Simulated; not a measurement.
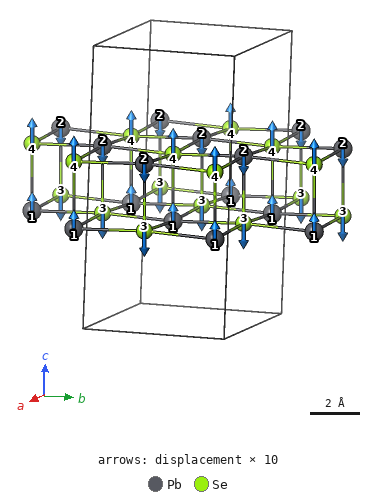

A relaxation of a crystal of PbSe (a generated structure, set up in C2/m). The starting structure is drawn; blue arrows show the displacements, 10 times their true length.

A ball-and-stick model of the conventional cell (2 times the calculation's cell), seen slightly off an axis. Lengths and directions refer to the drawn axes.

Case: S → Se on all its sites, cell and atoms relaxed.

Theory: DFT PBE, scalar-relativistic, plane waves, PAW. Set-up: plane-wave cutoff 420 eV; k-point mesh 6 × 6 × 4; occupations gaussian; smearing width 0.02 eV; no spin polarisation; cell and atoms relaxed; force threshold 0.01 eV/Å; at most 60 steps.

What happened in the run?

Answer. The largest moves relative to the cell, 0.11 Å, are those of Se3 and Se4. Se4 goes along +c. Largest moves by element: Se 0.11 Å, Pb 0.08 Å. The drawn cell changes as follows: a = b 6.244 → 6.234 Å (−0.2 %), c 11.659 → 11.658 Å (0.0 %); the volume changes by −0.3 %. Near-neighbour distances that change, for instance: Pb1–Se4 2.799 → 2.827 Å, Pb1–Se3 3.125 → 3.118 Å. Among the angles between lasting bonds that change: Se3–Pb2–Se4 87.7° → 91.2°, Pb1–Se4–Pb2 92.3° → 88.8°, Pb2–Se4–Pb2 175.3° → 177.6°. The space group stays C2/m (No. 12). The energy falls by 22.4 meV per cell of the calculation in 3 accepted moves (5 points after the start). Largest force component: 0.16 eV/Å at the start, 0.00077 eV/Å at the end. The pressure goes from −0.04 to 0.01 GPa. The line search rejected the trial step at point 2 of the run, counted from 0. The SCF was repeated once at an unchanged geometry on a basis and grid sized afresh for the cell, which shifted the energy by less than 0.05 meV per cell of the calculation at most. The run took about 2.3 core-minutes on a shared host.
